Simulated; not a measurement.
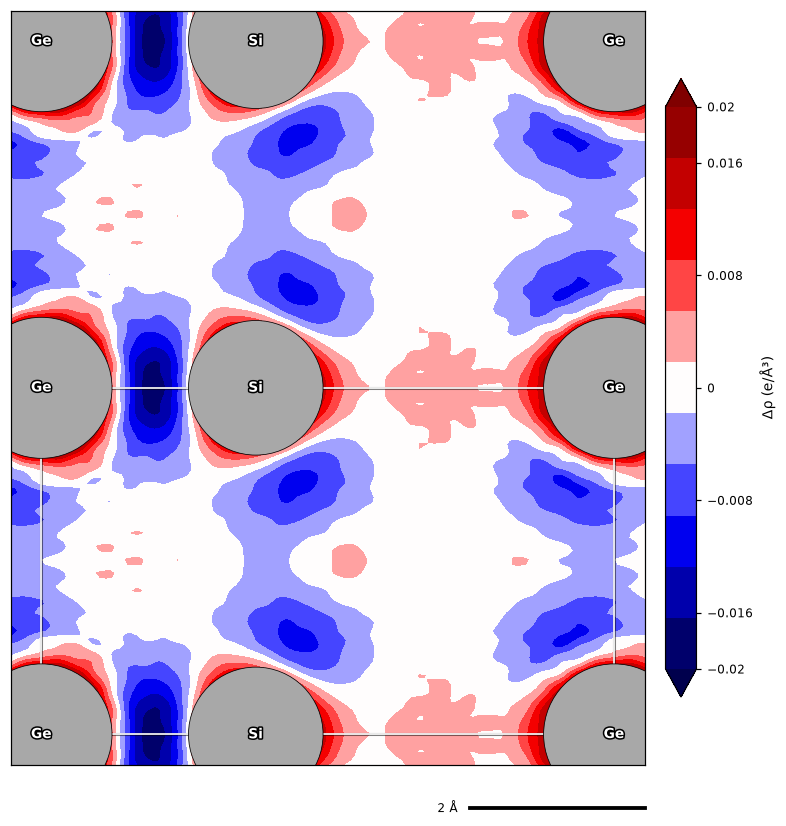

SiGe. Difference of the valence pseudo-densities of two functionals at the same geometry, on the (11̄0) plane of the calculation cell: one of LDA and r2SCAN less the other.

Space group P6₃mc; a cell that goes back to a database of computed crystals (as listed there, or changed since), not necessarily the ambient phase.

Both computed with an electronic-structure code (plane waves, PAW), on the same k-point mesh. Grey discs cover the atomic cores.

```cif
data_structure
_symmetry_space_group_name_H-M 'P 1'
_symmetry_Int_Tables_number 1
_cell_length_a 3.9810
_cell_length_b 3.9810
_cell_length_c 6.5773
_cell_angle_alpha 90.000
_cell_angle_beta 90.000
_cell_angle_gamma 120.000
_cell_volume 90.28
loop_
_atom_site_label
_atom_site_type_symbol
_atom_site_fract_x
_atom_site_fract_y
_atom_site_fract_z
_atom_site_occupancy
Ge1 Ge 0.33333 0.66667 0.00039 1
Ge2 Ge 0.66667 0.33333 0.50039 1
Si1 Si 0.33333 0.66667 0.37461 1
Si2 Si 0.66667 0.33333 0.87461 1
```

### Which was subtracted from which, and what does the map show?

It is LDA less r2SCAN. Against r2SCAN, LDA gives a change of −0.019 e/Å³ at the midpoint of Si–Ge.

Wall time of the runs with 4 atoms in the input: LDA single point, 6.4 s; r2SCAN single point, 15 s. They ran on 2 threads of Arm Neoverse N1. Launch command: `dft run input.yaml --threads 2 --pin off --max-ram 5632MiB --backend cpu --events-out ev --progress --plain --runs-dir out`. This isn't a like-for-like benchmark. The hosts were shared, and the program was a development build.
